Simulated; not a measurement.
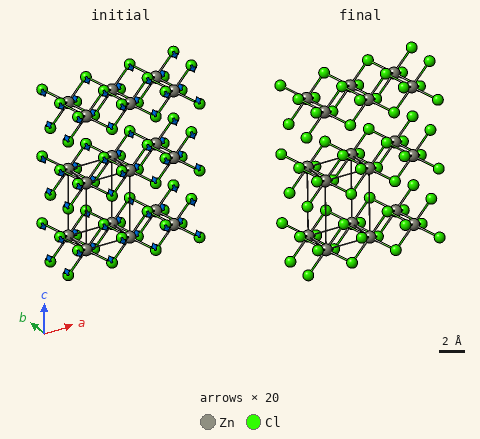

The structure of crystalline ZnCl$_{2}$ (set up in R-3m) before (left) and after (right) a relaxation, at one scale. The blue arrows give the displacements (the part carried along by the change of the cell is left out), magnified 20 times.

The picture is a ball-and-stick view of the cell of the calculation, repeated 2 × 1 × 2 with one cell outlined, seen slightly off an axis.

Case: film's bulk on the substrate's plane, third vector and atoms relaxed.

Method: DFT PBE+D3(BJ), scalar-relativistic, plane waves, PAW. (plane-wave cutoff 420 eV; k-point mesh 9 × 9 × 5; occupations gaussian; smearing width 0.02 eV; no spin polarisation; cell relaxed at fixed a, b, gamma; force threshold 0.01 eV/Å; at most 50 steps)

**What changed between the two?**

The largest moves relative to the cell, 0.038 Å, are those of Cl atoms. Zn stays in place. Cell: a = b unchanged at 3.859 Å, c 5.758 → 5.943 Å (+3.2 %), β 70.4° → 71.1°. Volume +3.8 %. Among the contacts that change: Cl–Zn 2.552 → 2.556 Å. The space group stays R-3m (No. 166). After 3 accepted moves (4 points after the start) the energy has fallen by 2.3 meV per atom. Largest force component: 0.023 eV/Å at the start, 0.00084 eV/Å at the end. The pressure goes from −3.83 to −4.16 GPa. The SCF was repeated once at an unchanged geometry on a basis and grid sized afresh for the cell, which shifted the energy by 0.2 meV per atom at most. The run took about 30 core-seconds on a shared host.
